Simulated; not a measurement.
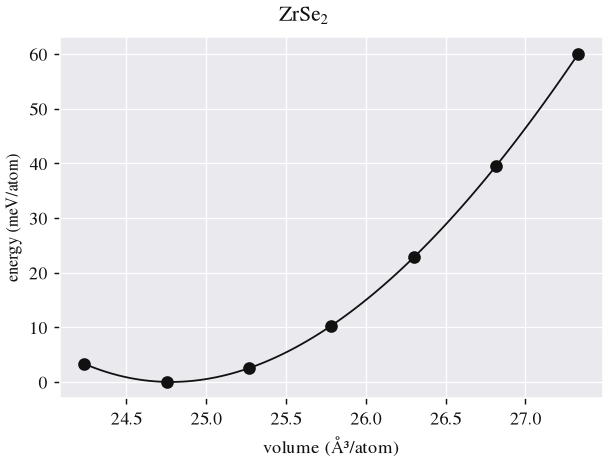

Plotted: energy against volume for ZrSe₂, space group P-3m1 (No. 164).

Starting cell:
```
Zr Se
1.0
     3.79800    0.00000    0.00000
    -1.89900    3.28916    0.00000
     0.00000    0.00000    6.19200
Zr Se
1 2
Direct
  0.00000 0.00000 0.00000
  0.66667 0.33333 0.75000
  0.33333 0.66667 0.25000
```

How it was computed, with an electronic-structure code: plane-wave DFT, no spin polarisation; energies at scaled volumes of the given cell, shape and fractions fixed, counted from the fit's minimum, third-order Birch-Murnaghan fit. Level: LDA.

k mesh 8×8×5; occupations Fermi–Dirac; smearing width 0.05 eV; potentials built-in PAW; wave cutoff 420 eV; density cutoff 1680 eV.

This calculation gives: equilibrium volume 24.78 Å³/atom and bulk modulus 86.6 GPa.

Now the level changes from LDA to PBEsol. Predict the effect.

The equilibrium volume rises from 24.78 to 25.39 Å³/atom (+2.5 %) and the bulk modulus falls from 86.6 to 81.4 GPa (−6.0 %).

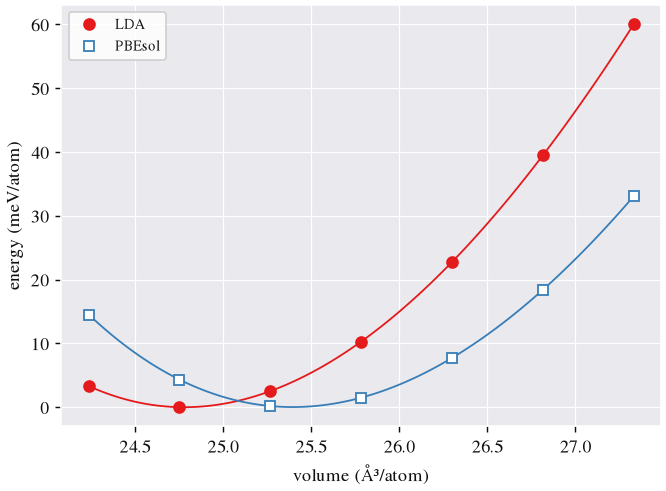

The two results together.

For both, limits of the calculation: shape and atomic fractions are frozen while scaling, which makes layered, chain and framework solids too stiff.

V0 and the bulk modulus come from third-order Birch–Murnaghan fits.

Wall time of the runs with 3 atoms in the input: LDA single point (7 runs), 2.6 to 4.2 s each; PBEsol single point (7 runs), 4.5 to 7.2 s each; LDA equation of state, 24 s; PBEsol equation of state, 41 s. They ran on one thread of Intel Xeon at 2.3 GHz. The times give a sense of scale, and aren't a controlled comparison. The hosts were shared with other jobs. The program was a development build.
